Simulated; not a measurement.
System: SrNi₂As₂, space group I4/mmm (No. 139).

Structure:
```yaml
crystal:
  lattice:
    - [-2.05585, 2.05585, 5.06508]
    - [2.05585, -2.05585, 5.06508]
    - [2.05585, 2.05585, -5.06508]
  atoms:
    - { symbol: Sr, position: [0.00000, 0.00000, 0.00000] }
    - { symbol: Ni, position: [0.75000, 0.25000, 0.50000] }
    - { symbol: Ni, position: [0.25000, 0.75000, 0.50000] }
    - { symbol: As, position: [0.63798, 0.63798, 0.00000] }
    - { symbol: As, position: [0.36202, 0.36202, 0.00000] }
```

One of the inputs:
```
crystal:
  lattice:
    - [-2.0366277325, 2.0366277325, 5.4956000884]
    - [2.0366277325, -2.0366277325, 5.4956000884]
    - [2.0366277325, 2.0366277325, -5.4956000884]
  atoms:
    - { symbol: Sr, position: [0.0, 0.0, 0.0] }
    - { symbol: Ni, position: [0.75, 0.25, 0.5] }
    - { symbol: Ni, position: [0.25, 0.75, 0.5] }
    - { symbol: As, position: [0.64527323, 0.64527323, 0.0] }
    - { symbol: As, position: [0.35472677, 0.35472677, 0.0] }
basis:
  ecutwfc: 420
kpoints:
  mp_grid: { grid: [12, 12, 12] }
hamiltonian:
  xc: pbesol
scf:
  occupations: { method: gaussian, width: 0.1 }
output:
  forces: true
  stress: true
  eigenvalues: true
relax:
  adjacent_minimum: "off"
  f_tol: 0.005
  max_steps: 80
  cell: { stress_tol: 0.05 }
```

Command:
```bash
dft run input.yaml --threads 2 --pin off --max-ram 5120MiB --backend cpu --events-out ev --progress --plain --runs-dir out
```

Calculation: third-order Birch-Murnaghan fit to density functional energies at scaled volumes of the given relaxed cell, shape and atoms relaxed at each volume (as far as symmetry leaves them free); energies count from the fitted minimum; plane waves with PAW datasets, Γ-centred k mesh. Level: PBEsol, no spin polarisation.

wave cutoff 420 eV; k mesh 12×12×12; occupations Gaussian; smearing width 0.1 eV.

What does the calculation give for the energy above the minimum against volume? The volume takes the values 16.098, 16.612, 17.126, 17.640, 18.154 Å³/atom.

A third-order Birch–Murnaghan fit gives V0 = 17.11 Å³/atom, B0 = 70.4 GPa. The energy above the minimum is 17.4 meV/atom at volume 16.098 Å³/atom and 10.3 meV/atom at 18.154 Å³/atom; the lowest computed point is at volume 17.126 Å³/atom (−0.2 meV/atom). The solid is metallic at every point.

```csv
volume (Å³/atom),energy above the minimum (meV/atom)
16.098,17.4
16.612,3.8
17.126,-0.2
17.640,3.2
18.154,10.3
```

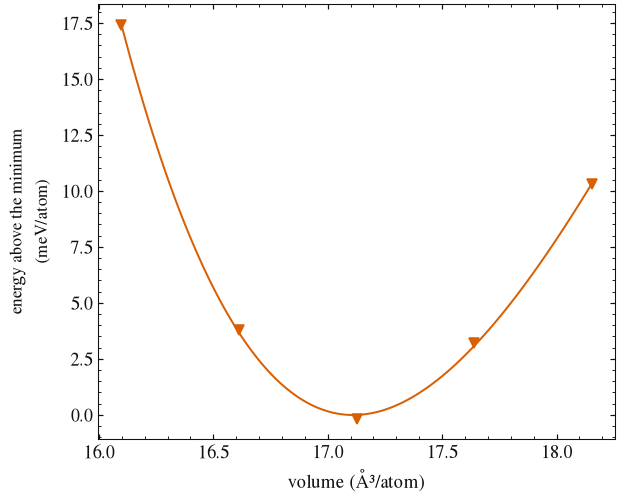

Limits of the calculation: no spin polarisation, a magnetic state may lie lower; pressure derivative unusual.

Wall time of the runs with 5 atoms in the input, where recorded: PBEsol fixed-volume relaxation (4 runs), 61 s to 2.2 min each; PBEsol cell relaxation, 3 min. They ran on 2 threads of Intel Xeon 6975P-C (Granite Rapids). This isn't a like-for-like benchmark. The hosts were shared with other jobs. The program was a development build.
